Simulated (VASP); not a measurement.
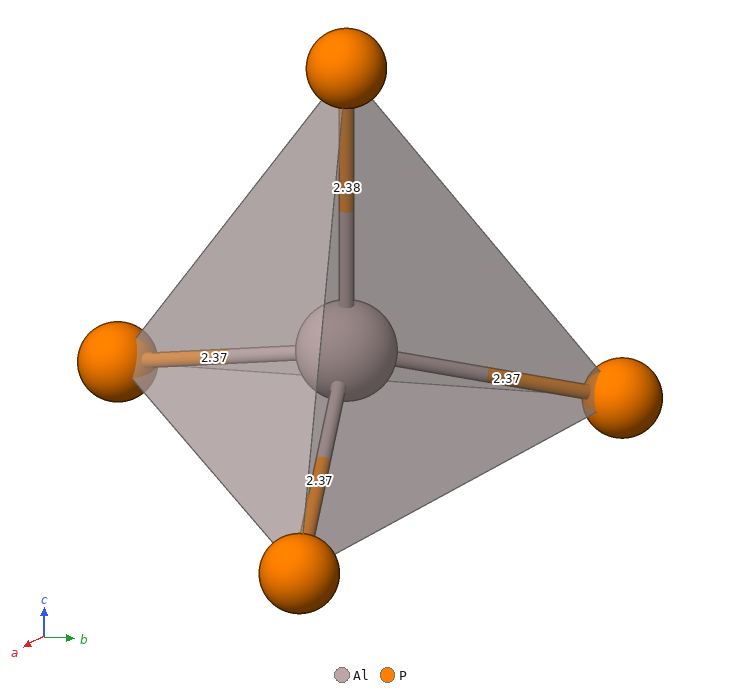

The AlP4 unit about Al in AlP. Origin: a cell listed in the Materials Project, as set up for an electronic-structure calculation.

AlP, space group P6_3mc (No. 186), a = 3.863 Å, b = 3.863 Å, c = 6.341 Å, α = 90.00°, β = 90.00°, γ = 120.00°

| site | Wyckoff | x | y | z |
| --- | --- | --- | --- | --- |
| P | 2b | 0.6667 | 0.3333 | 0.8749 |
| Al | 2b | 0.6667 | 0.3333 | 0.5001 |

**Give the distortion indices.**

It is closest to the tetrahedron.

```tsv
measure	value
mean bond length	2.370 Å
bond-length distortion index (Baur)	0.002
effective coordination number (Hoppe)	4.00
shape measure against the tetrahedron	0.00
shape measure against the see-saw	9.75
centre off the ligands' centroid by	0.00 Å
polyhedral volume	6.83 Å³
quadratic elongation	1.000
bond-angle variance	0.0 deg²
τ4	1.00
```

Run time: the PBE single point behind this (4 atoms in its input) took 23 s of wall time on one MPI rank of AMD EPYC 9R45 (Zen 5). Launch command: `mpirun -np 1 vasp_std > vasp.out`. The host was shared, so the time is rough.
